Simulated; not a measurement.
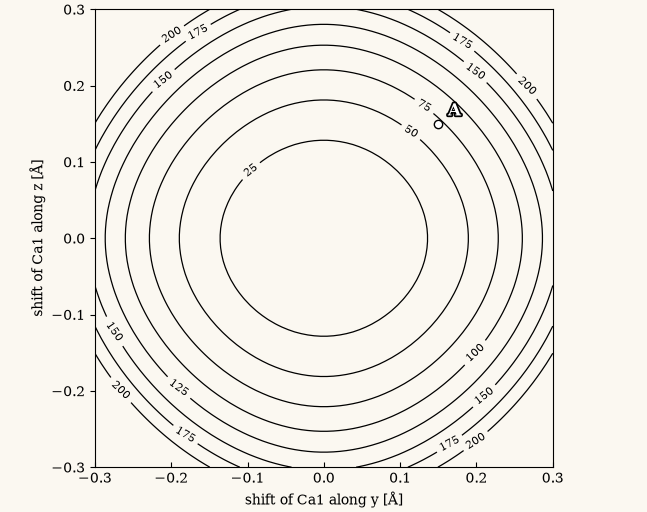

CaF2 (P4/mmm, No. 123; 3 atoms in the cell). 
- Atom Ca1 is moved over a plane while all other atoms and the cell stay fixed (its periodic images move with it) (x along [1 0 0], y along [0 1 0], z along [0 0 1] of the conventional cell).
- Coordinates scanned: (1) shift of Ca1 along y; (2) shift of Ca1 along z.
- The scan uses a 5 × 5 grid; 9 points were computed and 16 follow by symmetry.
- All energies are given in meV per cell relative to the lowest grid point.
- The reference cell is the one listed in the database, not relaxed at this level.
- These are results of an electronic-structure code, DFT r2SCAN, scalar-relativistic, plane waves, PAW, not measurements. Settings: cutoff 500 eV, k-mesh 6×6×8 in the order of the run's cell vectors, gaussian smearing 0.05 eV, no spin polarisation.

In the figure: contour lines labelled in meV (none above 200), the point A. Between grid points the surface is interpolated.

Which way does the force act at A, and how strong is it?

A, at shift of Ca1 along y = 0.15 Å, shift of Ca1 along z = 0.15 Å, is not a stationary point. The computed force is 0.75 eV/Å in the plane, pointing down and left in the picture (components −0.51 and −0.55 eV/Å).
